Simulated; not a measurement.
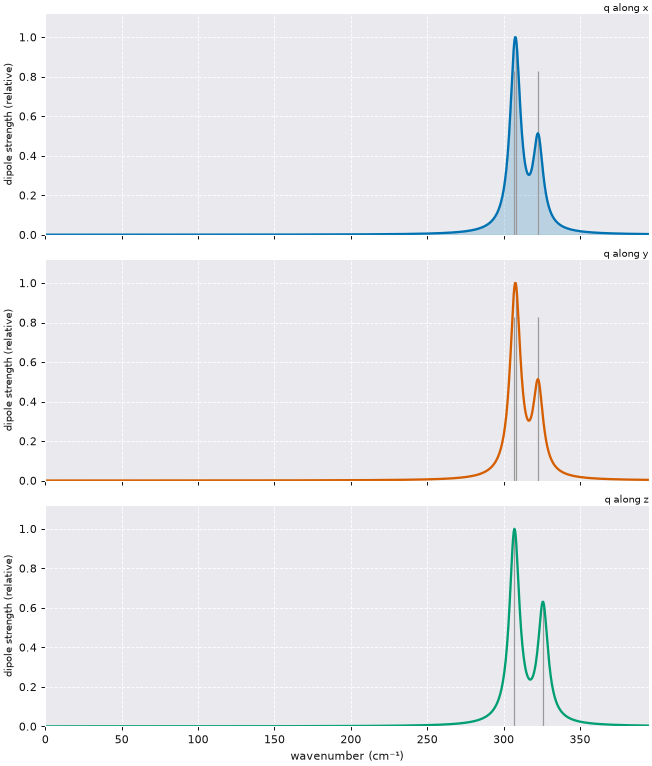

Caption: Polar optical modes, transverse and longitudinal, for each direction of approach to the zone centre for GaAs, space group P6_3mc (No. 186). Lines are broadened by Lorentzians of 8 cm⁻¹ full width; each panel is scaled to its strongest line.

Along x the polar lines lie at 307.1, 308.1, 322.6 cm⁻¹; along y the polar lines lie at 307.1, 308.1, 322.6 cm⁻¹; along z the polar lines lie at 307.1, 325.8 cm⁻¹ (lines above 2 % of the strongest).

Computed with an electronic-structure code: optical phonons of an insulator on the approach to the zone centre along x, y and z with the field of polar modes, imaginary frequencies are negative; plane waves with PAW datasets. Level: PBE, no spin polarisation.

- wave cutoff: 420 eV
- k mesh: 12×12×6
- occupations: fixed
- pressure: 15 GPa

Structure:
```
Ga As
1.0
     3.82472    0.00000    0.00000
    -1.91236    3.31230    0.00000
     0.00000    0.00000    6.32862
Ga As
2 2
Cartesian
  0.0000 2.2082 6.3331
  1.9124 1.1041 3.1688
  0.0000 2.2082 2.3624
  1.9124 1.1041 5.5268
```

Note: response not fully shown to be converged on the k mesh.

Input file:
```
crystal:
  lattice:
    - [3.8247167761, 0.0, 0.0]
    - [-1.9123583881, 3.3123018904, 0.0]
    - [0.0, 0.0, 6.3286211978]
  atoms:
    - { symbol: Ga, position: [0.3333333333, 0.6666666667, 1.0007053725] }
    - { symbol: Ga, position: [0.6666666667, 0.3333333333, 0.5007053725] }
    - { symbol: As, position: [0.3333333333, 0.6666666667, 0.3732946275] }
    - { symbol: As, position: [0.6666666667, 0.3333333333, 0.8732946275] }
basis:
  ecutwfc: 420
kpoints:
  mp_grid: { grid: [12, 12, 6] }
hamiltonian:
  xc: pbe
scf:
  occupations: { method: fixed }
output:
  eigenvalues: true
phonons:
  method: dfpt
  dielectric: true
  rigid_motions: translations
  eigenvectors: true
```

Command:
```bash
dft run input.yaml --threads 1 --pin off --max-ram 3072MiB --backend cpu --events-out ev --progress --plain --runs-dir out
```

The PBE phonon run behind this took 6.4 min (wall time) on one thread of AMD EPYC 9R45 (Zen 5), with a peak memory of 2.7 GiB. The host was shared, so the time is rough. The program was a development build.
